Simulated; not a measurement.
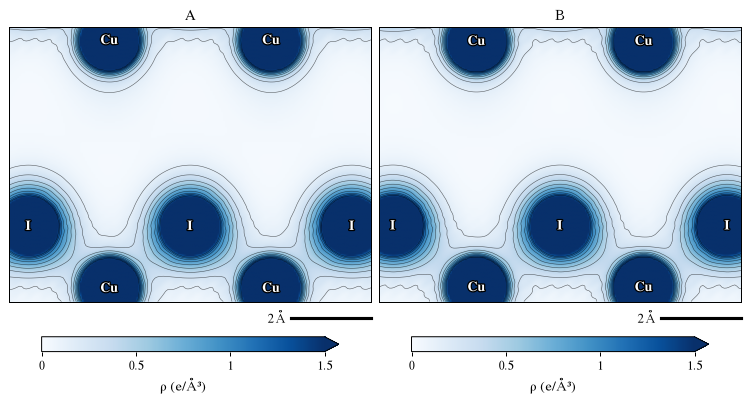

CuI. The valence charge density (pseudo) of two cells that differ in size and shape, on the (101̄) plane of each (indices in the axes of the calculation cell), at one length scale and on one colour scale: B has 26.6 Å³ an atom and A 25.1.

Level of theory: DFT PBE, scalar-relativistic, plane waves, PAW.

Core electrons are frozen (PAW), and the valence fields are smoothed inside the atomic spheres.

**What changes from the larger cell to the smaller?**

From the larger cell to the smaller, the shortest Cu–I contact goes from 2.59 to 2.54 Å, and the density at its midpoint from 0.44 to 0.48 e/Å³; the pressure goes from 2.5 to 6 GPa; the Kohn–Sham gap goes from 1.2 eV to 1.4 eV.

Run times: two timed runs behind this (PBE single point; inputs of 2 atoms) took 12 s of wall time each, on one thread of Arm Neoverse V1. The hosts were shared with other jobs. The program was a development build.
